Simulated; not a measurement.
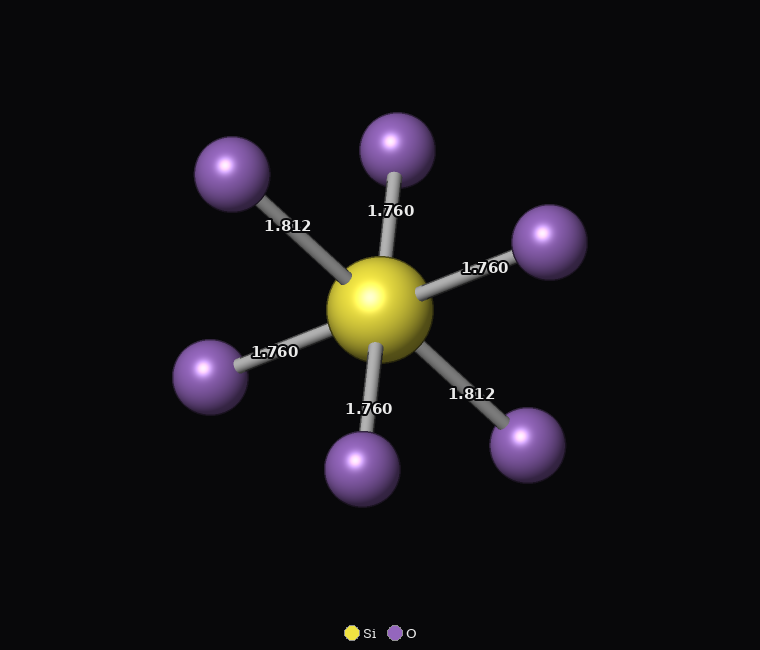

The surroundings of site Si1 (at 0.000, 0.000, 0.000) in SiO$_{2}$ (P4_2/mnm, No. 136), with bond lengths in Å.

The cell is taken from the geometry relaxed with the program, DFT, r2SCAN, plane waves, PAW.

```yaml
crystal:
  lattice:
    - [4.18519, 0.00000, 0.00000]
    - [0.00000, 4.18519, 0.00000]
    - [0.00000, 0.00000, 2.66884]
  atoms:
    - { symbol: Si, position: [0.00000, 0.00000, 0.00000] }
    - { symbol: Si, position: [0.50000, 0.50000, 0.50000] }
    - { symbol: O, position: [0.30610, 0.30610, 0.00000] }
    - { symbol: O, position: [0.19390, 0.80610, 0.50000] }
    - { symbol: O, position: [0.69390, 0.69390, 0.00000] }
    - { symbol: O, position: [0.80610, 0.19390, 0.50000] }
```

Bond valence s = exp((R0 − d)/b), R0 fitted to published crystal structures with b = 0.37 Å; R0 in Å: Si4+–O 1.620.

Calculate the bond-valence sum of Si1 from the bonds drawn.

Answer. 4 × 0.685 + 2 × 0.595 = 3.93 v.u., against a formal valence of 4: a close match.

And over the whole structure?

Answer.
```json
{"site": "Si1", "x, y, z": "0.000, 0.000, 0.000", "formal valence": "+4", "bond-valence sum": "4.09", "difference": "0.09"}
{"site": "O1", "x, y, z": "0.306, 0.306, 0.000", "formal valence": "−2", "bond-valence sum": "2.04", "difference": "0.04"}
```

These sums include all anions within 5 Å. The global instability index (root mean square of the differences over all atoms) is 0.06 v.u.: little strain.

Time and hardware: the r2SCAN relaxation behind this (6 atoms in its input) took 15 s of wall time on 2 threads of AMD EPYC 7R13 (Zen 3), with a peak memory of 0.57 GiB. Command: `dft run input.yaml --threads 2 --pin off --max-ram 18432MiB --backend cpu --events-out ev --progress --plain --runs-dir out`. The host was shared, and the program was a development build.
